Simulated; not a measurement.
ZrN: geometry relaxation (part 2 of 2)

ZrN (Fm-3m, 2 atoms in the cell); DFT PBEsol, scalar-relativistic, plane waves, PAW, no spin polarisation; cutoff 420 eV, 16×16×16 k-mesh, Gaussian smearing of 0.1 eV. The structure derives from an entry of the Crystallography Open Database.

Geometry of the input (Å; fractional positions):
```
0.0000  2.2842  2.2842
2.2842  0.0000  2.2842
2.2842  2.2842  0.0000
Zr 0.0000  0.0000  0.0000
N  0.5000  0.5000  0.5000
```

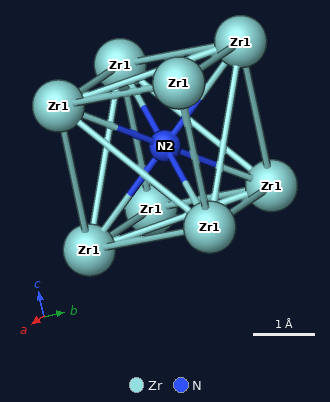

**Figure 1.** The geometry at step 2 of the log (ball-and-stick view of the cell of the calculation, seen slightly off an axis; atoms are numbered from 1 in the order of the input).

## What the program printed, continued
```
SCF iter   1: F=—  HF=-4510.977299 eV  |F-HF|=—  |Δ(HF+E_count)|=         —  Δρ=5.23e-5  dr2=1.05e-7  ethr=2.92e-8  ⟨swp⟩=3.4  Hψ=15267  notcnv=0
preconditioner: auto → none  [metal: Δε(μ)=0.009 eV  Ē_g=18.949 eV  σ=0.100 eV  W_gap=0.05  n_scr=8 (ndim 8)  ℏωp=29.6 eV  f_vac=0.000  D(μ)=0.74/eV (n_scr^D=0)]
SCF iter   2: F=—  HF=-4510.977298 eV  |F-HF|=—  |Δ(HF+E_count)|=   1.02e-6  Δρ=2.44e-5  dr2=1.58e-8  ethr=6.17e-10  ⟨swp⟩=2.1  Hψ=2510  notcnv=0
SCF iter   3: F=—  HF=-4510.977298 eV  |F-HF|=—  |Δ(HF+E_count)|=   3.42e-8  Δρ=3.28e-6  dr2=2.97e-10  ethr=9.29e-11  ⟨swp⟩=2.0  Hψ=2470  notcnv=0
iter 4 did not close the SCF: its close was put off for the readings that it lacked (scf_convergence_deferred on its scf_iter line)
SCF iter   4: F=-4510.977298 eV  HF=-4510.977298 eV  |F-HF|=0.00e0  |Δ(HF+E_count)|=  7.63e-10  Δρ=2.39e-7  dr2=4.90e-12  ethr=1.74e-12  ⟨swp⟩=2.1  Hψ=2610  notcnv=0
iter 5 did not close the SCF: its close was put off for the readings that it lacked (scf_convergence_deferred on its scf_iter line)
SCF iter   5: F=-4510.977298 eV  HF=-4510.977298 eV  |F-HF|=2.73e-12  |Δ(HF+E_count)|=  9.09e-13  Δρ=4.60e-8  dr2=2.28e-13  ethr=1.00e-12  ⟨swp⟩=1.0  Hψ=1885  notcnv=0
iter 6 did not close the SCF: its close was put off for the readings that it lacked (scf_convergence_deferred on its scf_iter line)
SCF iter   6: F=-4510.977298 eV  HF=-4510.977298 eV  |F-HF|=0.00e0  |Δ(HF+E_count)|=  9.09e-13  Δρ=3.97e-9  dr2=2.70e-15  ethr=1.00e-12  ⟨swp⟩=1.0  Hψ=1885  notcnv=0
iter 7 did not close the SCF: its close was put off for the readings that it lacked (scf_convergence_deferred on its scf_iter line)
SCF iter   7: F=-4510.977298 eV  HF=-4510.977298 eV  |F-HF|=9.09e-13  |Δ(HF+E_count)|=  1.82e-12  Δρ=7.41e-10  dr2=6.01e-17  ethr=1.00e-12  ⟨swp⟩=1.0  Hψ=1885  notcnv=0
SCF iter   8: F=-4510.977298 eV  HF=-4510.977298 eV  |F-HF|=1.82e-12  |Δ(HF+E_count)|=    0.00e0  Δρ=1.09e-10  dr2=1.32e-18  ethr=1.00e-12  ⟨swp⟩=2.0  Hψ=4726  notcnv=0
SCF 4 converged in 8 iterations: F = -4510.977298 eV  dr2 = 1.32e-18
relax step   4: F+E_penalty+E_count = -4510.97729828 eV  Δ(F+E_penalty+E_count) = +6.050e-4 eV  max|allowed force component| = 5.095e-30 eV/Å  Δτ_max = 0.0000 Å  P = -0.068 GPa  Ω = 23.589 Å³  stress off target by 6.82e-2 GPa  SCF on the basis re-selected at this cell (its energy is not comparable with the rows above)  (8 SCF iters)
basis re-selected at this cell: Δ(F+E_penalty+E_count) = +6.050e-4 eV, ΔP = -0.037 GPa vs the last step (what re-selecting the basis moved, of the pressure what is left beyond the Pulay correction that the steps carried, after the strain that the cell walked since its last selection, with what the two solves' SCF thresholds leave and, on support functions, any second-order correction that the steps lacked; it is no measure of the basis error at this ecutwfc). This SCF's stress stands 6.82e-2 GPa from its target on what of the cell is left free (relax.cell.stress_tol is 5.00e-2 GPa) and its largest allowed force component is 5.09e-30 eV/Å (relax.f_tol is 5.00e-3 eV/Å): not within both, so this SCF does not close the relaxation
Crystal: 2 atoms, lattice volume = 23.583 Å³
iter 1 solved again at ethr=2.38e-9 eV; its pass at ethr=3.10e-3 eV (dr2=4.04e-7 eV) is discarded
SCF iter   1: F=—  HF=-4510.977315 eV  |F-HF|=—  |Δ(HF+E_count)|=         —  Δρ=3.80e-5  dr2=3.72e-7  ethr=2.38e-9  ⟨swp⟩=1.2  Hψ=10244  notcnv=0
preconditioner: auto → none  [metal: Δε(μ)=0.009 eV  Ē_g=18.951 eV  σ=0.100 eV  W_gap=0.05  n_scr=8 (ndim 8)  ℏωp=29.6 eV  f_vac=0.000  D(μ)=0.74/eV (n_scr^D=0)]
SCF iter   2: F=—  HF=-4510.977314 eV  |F-HF|=—  |Δ(HF+E_count)|=   9.60e-7  Δρ=9.76e-6  dr2=3.03e-8  ethr=2.19e-9  ⟨swp⟩=2.1  Hψ=2192  notcnv=0
iter 3 did not close the SCF: its close was put off for the readings that it lacked (scf_convergence_deferred on its scf_iter line)
SCF iter   3: F=-4510.977314 eV  HF=-4510.977314 eV  |F-HF|=3.19e-10  |Δ(HF+E_count)|=   6.77e-9  Δρ=1.67e-6  dr2=6.04e-10  ethr=1.78e-10  ⟨swp⟩=2.0  Hψ=2177  notcnv=0
iter 4 did not close the SCF: its close was put off for the readings that it lacked (scf_convergence_deferred on its scf_iter line)
SCF iter   4: F=-4510.977314 eV  HF=-4510.977314 eV  |F-HF|=9.09e-13  |Δ(HF+E_count)|=  7.28e-11  Δρ=2.35e-7  dr2=5.75e-12  ethr=3.55e-12  ⟨swp⟩=2.1  Hψ=2438  notcnv=0
iter 5 did not close the SCF: its close was put off for the readings that it lacked (scf_convergence_deferred on its scf_iter line)
SCF iter   5: F=-4510.977314 eV  HF=-4510.977314 eV  |F-HF|=0.00e0  |Δ(HF+E_count)|=  9.09e-13  Δρ=1.72e-8  dr2=2.04e-14  ethr=1.00e-12  ⟨swp⟩=1.0  Hψ=1885  notcnv=0
iter 6 did not close the SCF: its close was put off for the readings that it lacked (scf_convergence_deferred on its scf_iter line)
SCF iter   6: F=-4510.977314 eV  HF=-4510.977314 eV  |F-HF|=9.09e-13  |Δ(HF+E_count)|=    0.00e0  Δρ=3.45e-9  dr2=6.42e-16  ethr=1.00e-12  ⟨swp⟩=1.0  Hψ=1885  notcnv=0
SCF iter   7: F=-4510.977314 eV  HF=-4510.977314 eV  |F-HF|=2.73e-12  |Δ(HF+E_count)|=  9.09e-13  Δρ=5.28e-10  dr2=1.56e-17  ethr=1.00e-12  ⟨swp⟩=2.1  Hψ=5588  notcnv=0
SCF 5 converged in 7 iterations: F = -4510.977314 eV  dr2 = 1.56e-17
relax step   5: F+E_penalty+E_count = -4510.97731382 eV  Δ(F+E_penalty+E_count) = -1.555e-5 eV  max|allowed force component| = 7.034e-30 eV/Å  Δτ_max = 0.0000 Å  P = -0.001 GPa  Ω = 23.583 Å³  energy of the carried Pulay correction = +1.428e-5 eV  (7 SCF iters, accepted)
iter 1 solved again at ethr=2.90e-8 eV; its pass at ethr=3.10e-3 eV (dr2=4.93e-6 eV) is discarded
SCF iter   1: F=—  HF=-4510.977315 eV  |F-HF|=—  |Δ(HF+E_count)|=         —  Δρ=2.46e-7  dr2=7.15e-12  ethr=2.90e-8  ⟨swp⟩=3.4  Hψ=15267  notcnv=0
eigensolver tolerance schedule: the retry pair's looser diagonalisation over-reported the residual by 689817.58 of it (diagonalisation noise at an unbounded share of the residual, at the tolerance the schedule requests for it); recorded, not acted on — ethr = c·dr2/N_el stays at c = 1.0e-1
preconditioner: auto → none  [metal: Δε(μ)=0.009 eV  Ē_g=18.950 eV  σ=0.100 eV  W_gap=0.05  n_scr=8 (ndim 8)  ℏωp=29.6 eV  f_vac=0.000  D(μ)=0.74/eV (n_scr^D=0)]
SCF iter   2: F=—  HF=-4510.977314 eV  |F-HF|=—  |Δ(HF+E_count)|=   8.07e-7  Δρ=1.53e-7  dr2=3.46e-12  ethr=1.00e-12  ⟨swp⟩=2.7  Hψ=3713  notcnv=0
iter 3 did not close the SCF: its close was put off for the readings that it lacked (scf_convergence_deferred on its scf_iter line)
SCF iter   3: F=-4510.977314 eV  HF=-4510.977314 eV  |F-HF|=1.82e-12  |Δ(HF+E_count)|=  9.09e-13  Δρ=9.19e-8  dr2=1.12e-12  ethr=1.00e-12  ⟨swp⟩=1.0  Hψ=1885  notcnv=0
iter 4 did not close the SCF: its close was put off for the readings that it lacked (scf_convergence_deferred on its scf_iter line)
SCF iter   4: F=-4510.977314 eV  HF=-4510.977314 eV  |F-HF|=2.73e-12  |Δ(HF+E_count)|=  2.73e-12  Δρ=5.13e-8  dr2=3.16e-13  ethr=1.00e-12  ⟨swp⟩=1.0  Hψ=1885  notcnv=0
iter 5 did not close the SCF: its close was put off for the readings that it lacked (scf_convergence_deferred on its scf_iter line)
SCF iter   5: F=-4510.977314 eV  HF=-4510.977314 eV  |F-HF|=0.00e0  |Δ(HF+E_count)|=  1.82e-12  Δρ=4.27e-8  dr2=2.19e-13  ethr=1.00e-12  ⟨swp⟩=1.0  Hψ=1885  notcnv=0
iter 6 did not close the SCF: its close was put off for the readings that it lacked (scf_convergence_deferred on its scf_iter line)
SCF iter   6: F=-4510.977314 eV  HF=-4510.977314 eV  |F-HF|=9.09e-13  |Δ(HF+E_count)|=  9.09e-13  Δρ=1.60e-8  dr2=2.67e-14  ethr=1.00e-12  ⟨swp⟩=1.0  Hψ=1885  notcnv=0
SCF iter   7: F=-4510.977314 eV  HF=-4510.977314 eV  |F-HF|=2.73e-12  |Δ(HF+E_count)|=  1.82e-12  Δρ=1.43e-8  dr2=2.49e-14  ethr=1.00e-12  ⟨swp⟩=2.0  Hψ=5426  notcnv=0
SCF 6 converged in 7 iterations: F = -4510.977314 eV  dr2 = 2.49e-14
relax step   6: F+E_penalty+E_count = -4510.97731382 eV  Δ(F+E_penalty+E_count) = -9.095e-13 eV  max|allowed force component| = 7.889e-30 eV/Å  Δτ_max = 0.0000 Å  P = -0.001 GPa  Ω = 23.583 Å³  stress off target by 1.49e-3 GPa  SCF on the basis re-selected at this cell (its energy is not comparable with the rows above)  (7 SCF iters)
basis re-selected at this cell: Δ(F+E_penalty+E_count) = -9.095e-13 eV, ΔP = -0.000 GPa vs the last step (what re-selecting the basis moved, of the pressure what is left beyond the Pulay correction that the steps carried, after the strain that the cell walked since its last selection, with what the two solves' SCF thresholds leave and, on support functions, any second-order correction that the steps lacked; it is no measure of the basis error at this ecutwfc). This SCF's stress stands 1.49e-3 GPa from its target on what of the cell is left free (relax.cell.stress_tol is 5.00e-2 GPa) and its largest allowed force component is 7.89e-30 eV/Å (relax.f_tol is 5.00e-3 eV/Å): within both
SCF converged after 7 iterations
Free energy (F): -4510.977314 eV
Harris-Foulkes:  -4510.977314 eV  (|F-HF|=2.73e-12)
Internal energy: -4510.973590 eV  (E = F + TS)
E sigma→0 (E₀):  -4510.975452 eV
Entropy (-TS):   -0.003724 eV (-1.862 meV/atom)
Fermi energy:    17.921439 eV
--- Per-component energies (eV) ---
  E_band       = -20.714698
  E_kinetic    = 468.197061
  E_local      = -610.636555  (includes V_loc(G=0)·N_el)
  E_nonlocal   = 124.917185
  E_hartree    = 183.318718
  E_xc         = -222.834730
  E_vxc        = -270.164859  (∫ρ·V_xc dr)
  E_paw        = -3021.799136  (= ΣΔE_a)
  E_vpaw       = -99.665081  (= ΣTr[D̂ρ^β])
  E_aug_tail   = 0.000115  (compensation charges beyond the density's cutoff)
  E_ewald      = -1432.330067
  E_core_change = 0.193819  (= ΣΔE_core)
  E_smearing   = -0.003724  (= −TS)
  E_closure    = -0.000000  (closes the sum)
  Σ components = -4510.977314   (vs F -4510.977314, Δ=0.00e0)
--- Forces (eV/Å), atoms counted from 1 ---
  atom   1  Zr    -0.00000000     0.00000000     0.00000000
  atom   2  N      0.00000000    -0.00000000    -0.00000000
  max |Σ_I F_I| component: 7.36e-30 eV/Å
--- Stress (GPa, compression-positive) ---
       -0.001495      -0.000000      -0.000000
       -0.000000      -0.001495      -0.000000
       -0.000000      -0.000000      -0.001495
  P = ⅓ Tr σ = -0.0015 GPa (-0.015 kbar)
--- Band table (eV; the first three rows and the last of 145) ---
  k-point 0: bands = ["-31.4605", "-9.0855", "-9.0855", "-9.0855", "1.6264", "15.2710", "15.2710", "15.2710", "17.5039", "17.5039", "17.5039", "19.5524", "19.5524"]
  k-point 1: bands = ["-31.4545", "-9.1406", "-9.0894", "-9.0894", "1.7125", "14.9135", "15.0243", "15.0243", "17.6305", "17.6305", "17.6344", "19.8601", "19.8601"]
  k-point 2: bands = ["-31.4376", "-9.2937", "-9.1005", "-9.1005", "1.9568", "14.1069", "14.4678", "14.4678", "17.8808", "17.9555", "17.9555", "20.6435", "20.6435"]
  k-point 144: bands = ["-31.2503", "-9.7947", "-9.7947", "-9.5484", "2.8042", "12.4118", "13.1675", "13.1675", "18.9814", "18.9814", "22.6654", "22.7798", "24.0521"]
--- Relaxed structure (4 steps of the walk, 4 accepted, 2 SCFs on fresh bases) ---
  F+E_penalty+E_count = -4510.97731382 eV   max|allowed force component| = 7.889e-30 eV/Å   (the final SCF, on the basis selected at the relaxed cell)
  cell:  # Å, volume = 23.5830 Å³
    - [4.904295581662004e-34, 2.276091595847528, 2.276091595847528]
    - [2.276091595847528, -8.279979553455325e-35, 2.276091595847528]
    - [2.276091595847528, 2.276091595847528, -1.0827665569903128e-33]
  atoms:
    - { symbol: Zr, position: [8.431418659187402e-35, -1.826807376157101e-34, -1.545760087517581e-34] }
    - { symbol: N, position: [0.5, 0.5, 0.5] }
```

## Trajectory as extended XYZ (Å, eV, eV/Å), 6 frames, from step=1 to step=6
```
2
Lattice="0.0000 2.2842 2.2842 2.2842 0.0000 2.2842 2.2842 2.2842 0.0000" Properties=species:S:1:pos:R:3:forces:R:3 step=1 energy=-4510.97508 pressure_GPa=-2.82
Zr    0.0000    0.0000    0.0000    0.0000   0.0000   0.0000
N     2.2842    2.2842    2.2842    0.0000   0.0000   0.0000
2
Lattice="0.0000 2.2711 2.2711 2.2711 0.0000 2.2711 2.2711 2.2711 0.0000" Properties=species:S:1:pos:R:3:forces:R:3 step=2 energy=-4510.97738 pressure_GPa=1.87
Zr    0.0000    0.0000    0.0000    0.0000   0.0000   0.0000
N     2.2711    2.2711    2.2711    0.0000   0.0000   0.0000
2
Lattice="0.0000 2.2763 2.2763 2.2763 0.0000 2.2763 2.2763 2.2763 0.0000" Properties=species:S:1:pos:R:3:forces:R:3 step=3 energy=-4510.97790 pressure_GPa=-0.03
Zr    0.0000    0.0000    0.0000    0.0000   0.0000   0.0000
N     2.2763    2.2763    2.2763    0.0000   0.0000   0.0000
2
Lattice="0.0000 2.2763 2.2763 2.2763 0.0000 2.2763 2.2763 2.2763 0.0000" Properties=species:S:1:pos:R:3:forces:R:3 step=4 energy=-4510.97730 pressure_GPa=-0.07
Zr    0.0000    0.0000    0.0000    0.0000   0.0000   0.0000
N     2.2763    2.2763    2.2763    0.0000   0.0000   0.0000
2
Lattice="0.0000 2.2761 2.2761 2.2761 0.0000 2.2761 2.2761 2.2761 0.0000" Properties=species:S:1:pos:R:3:forces:R:3 step=5 energy=-4510.97731 pressure_GPa=-0.00
Zr    0.0000    0.0000    0.0000    0.0000   0.0000   0.0000
N     2.2761    2.2761    2.2761    0.0000   0.0000   0.0000
2
Lattice="0.0000 2.2761 2.2761 2.2761 0.0000 2.2761 2.2761 2.2761 0.0000" Properties=species:S:1:pos:R:3:forces:R:3 step=6 energy=-4510.97731 pressure_GPa=-0.00
Zr    0.0000    0.0000    0.0000    0.0000   0.0000   0.0000
N     2.2761    2.2761    2.2761    0.0000   0.0000   0.0000
```

## Results in brief

- outcome: converged
- space group (tolerance 0.01 Å): Fm-3m (225)
- electrons treated: 17
- free energy: −4510.9773 eV
- Fermi energy: 17.921 eV
- gap on the k-point mesh: none (metallic)
- pressure: 0.00 GPa
- final volume: 23.58 Å³
- largest force (length of the vector) at the end: under 0.001 eV/Å
- final cell: a = 3.219 Å, b = 3.219 Å, c = 3.219 Å, α = 60.00°, β = 60.00°, γ = 60.00°
- hardware: 2 threads of Arm Neoverse N1, 24 GiB of memory available, shared host
- wall time: 16 s (CPU time 31 s)
- peak memory: 0.35 GiB

The cell holds an odd number of electrons but the run has no spin polarisation.
